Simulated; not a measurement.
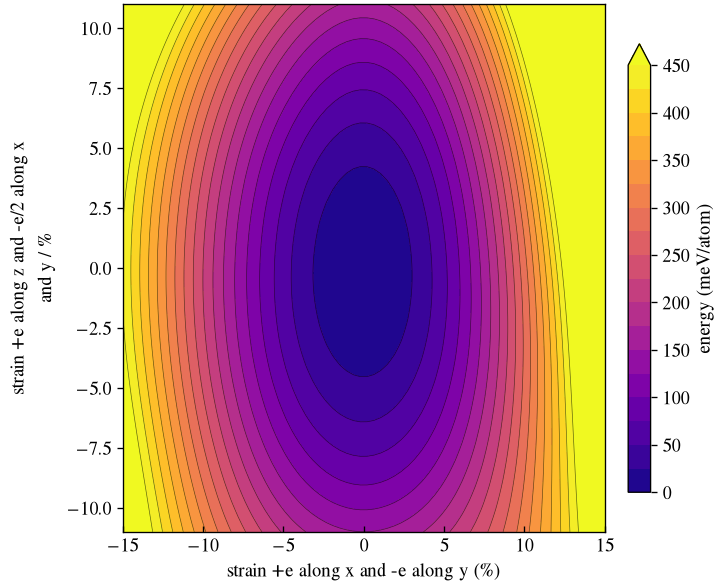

Energy landscape of BeB₂ (P6/mmm, No. 191; 3 atoms in the cell). 
- The energy is mapped over two homogeneous strains (x along [1 0 0], y along [1 2 0], z along [0 0 1] of the conventional cell).
- The first coordinate is: strain +e along x and -e along y; the second: strain +e along z and -e/2 along x and y.
- Nothing is relaxed (fractional coordinates fixed).
- The scan uses a 7 × 7 grid.
- Points are written as (first, second).
- Energies are in meV/atom, from the lowest grid point.
- All numbers below come from DFT LDA+D3(BJ), scalar-relativistic, plane waves, PAW. Settings: cutoff 520 eV, k-mesh 15×15×14 in the order of the run's cell vectors, gaussian smearing 0.15 eV, no spin polarisation.

The picture shows filled contours, one colour for all values above the top of the scale. Between grid points the surface is interpolated. 

Question: What does the map say about the system?

Answer: The lowest grid point is at (0 %, 0.0 %). No other kind of well shows on this grid. The highest grid point, (15 %, 11.0 %), lies 1040 meV/atom above the lowest. Round the minimum the two coordinates are nearly uncoupled.

Grid values (meV/atom):

```tsv
second ↓, first →	−15	−10	−5	0	5	10	15
11.0	604	403	239	168	254	536	1040
7.3	511	303	139	73	153	413	877
3.7	462	246	82	19	93	333	756
0.0	447	225	61	0	70	290	669
−3.7	460	236	74	16	80	279	609
−7.3	494	275	120	65	122	291	567
−11.0	528	331	197	150	194	315	536
```

Time for the 49 points that were run: 9.3 min on 1 thread of Arm Neoverse N1, with other jobs on the host.
